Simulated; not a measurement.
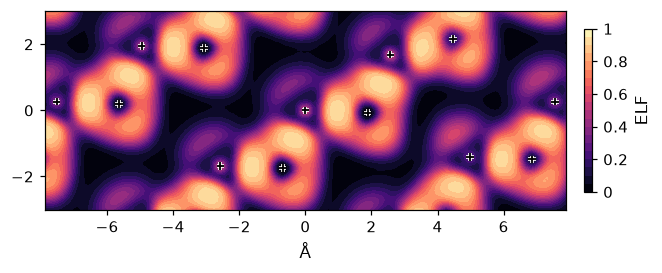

The electron localisation function on a plane through atoms (crosses mark nuclei in the plane).

Theory: DFT r2SCAN, scalar-relativistic, plane waves, PAW.

Candidates:
A. Al$_{2}$O$_{3}$, a = 4.95 Å, b = 2.86 Å, c = 7.67 Å, α = 90.00°, β = 96.44°, γ = 90.00°. Space group Cm; a structure from a database of computed crystals, not necessarily the ambient phase; changed on purpose from its base cell (strain +0.1125 x Voigt [0, 0, 0, 1, 0, 0], atoms carried along); not relaxed (largest force 1.9 eV/Å).
B. Ti$_{3}$Al, a = 3.00 Å, b = 3.00 Å, c = 8.70 Å, α = 90.00°, β = 90.00°, γ = 120.00°. Space group P-6m2; a cell that goes back to a database of computed crystals (as listed there, or changed since), not necessarily the ambient phase; computed without spin polarisation.
C. SiC, a = 3.07 Å, b = 3.07 Å, c = 15.07 Å, α = 88.83°, β = 87.66°, γ = 60.00°. Space group P1; not relaxed (largest force 1.7 eV/Å).

Question: Which candidate gave the map?

Answer: Candidate C: SiC on the (11̄0) plane of the conventional cell, which holds Si and C. Si–C (1.88 Å): the ELF peaks at about 0.95 between the atoms (a covalent bond). Si–C (1.98 Å): the ELF peaks at about 0.90 between the atoms: localised, covalent bonding.

Time and hardware: 3 timed runs behind this (r2SCAN single point; inputs of 4 to 12 atoms) took 89 s to 2.5 min of wall time each, on 1 to 2 threads of Intel Xeon at 2.5 GHz (Skylake/Cascade Lake). Launch command of the longest: `dft run input.yaml --threads 1 --pin off --max-ram 2560MiB --backend cpu --events-out ev --progress --plain --runs-dir out`. The hosts were shared, and the program was a development build.
